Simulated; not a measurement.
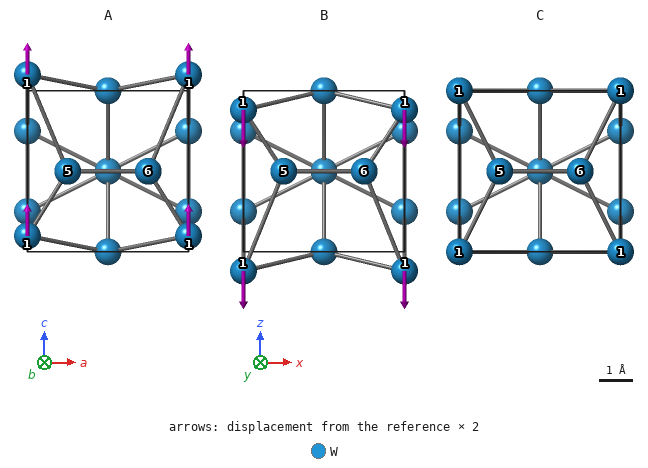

Energy scan for solid W (Pm-3n), in which a W atom (one in each cell of 8 atoms) is moved along Cartesian [0 0 1], all else fixed. The picture is a ball-and-stick view of the cell of the calculation, seen along the b axis. Purple arrows: displacements from the reference.

Theory: DFT PBEsol, scalar-relativistic, plane waves, PAW. Settings: plane-wave cutoff 420 eV; k-point mesh 8 × 8 × 8; occupations gaussian; smearing width 0.15 eV; no spin polarisation. Energies (free energies at the smearing named) are counted from the relaxed crystal.

Rank the frames from lowest to highest energy.

Lowest first: C (the displacement 0.00 Å, 0.00 eV/cell), A (the displacement 0.50 Å, 2.32 eV/cell), B (the displacement −0.60 Å, 3.38 eV/cell). Over the whole scan: of the computed points the lowest is at the displacement 0.00 Å, 0.00 eV/cell. The end points stand at 3.38 eV/cell (−0.60 Å) and 3.38 eV/cell (0.60 Å). A fit over the points gives a curvature at zero of about 19 eV/Å². The well is symmetric. At the highest point the shortest interatomic distance is 2.29 Å, against 2.52 Å in the reference. The distortion takes the space group from Pm-3n to Pmm2.

Time and hardware: 7 of the runs behind this (PBEsol single point; inputs of 8 atoms) took 14 to 99 s of wall time each (median 69 s), on 2 threads of Intel Xeon at 2.5 GHz (Skylake/Cascade Lake). Launch command: `dft run input.yaml --threads 2 --pin off --max-ram 5120MiB --backend cpu --events-out ev --progress --plain --runs-dir out`. The hosts were shared, and the program was a development build.
